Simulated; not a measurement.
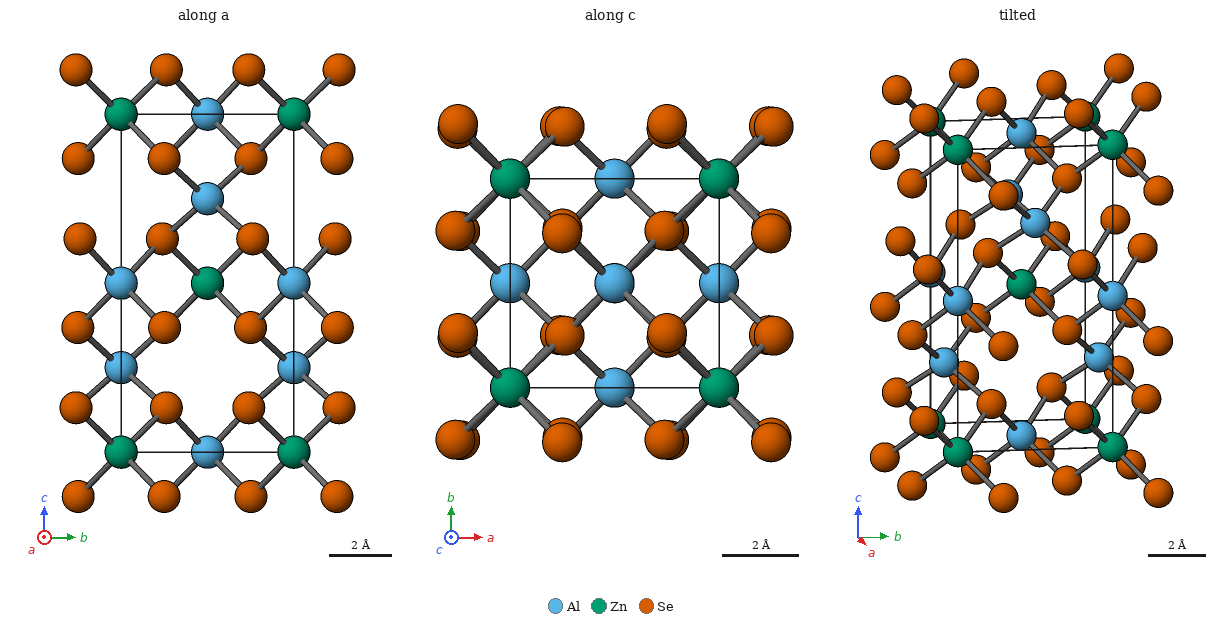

The image is a ball-and-stick drawing of a crystal, viewed along the a axis, along the c axis and slightly off an axis. The parallelepiped is the conventional unit cell. Some neighbours outside the box are added.

The composition is Al₂ZnSe₄.

What lies around Zn?

Answer. Each Zn has four Se in a tetrahedral arrangement at about 2.5 Å.

To which atoms is each Se bonded?

Answer. Each Se has two Al and one Zn in a trigonal pyramidal arrangement (about 2.4 Å to Al, 2.5 Å to Zn).

What extended units do the bonds make?

Answer. The bonds build a three-dimensional framework.

The initial geometry was a structure listed in the Materials Project. Earlier steps of the study may have refined or changed the cell and positions. A calculation with the program used it as input.

The PBE band structure behind this (7 atoms in its input) took 30 s of wall time on 2 threads of AMD EPYC 7R13 (Zen 3), with a peak memory of 0.68 GiB. The host was shared, and the program was a development build.
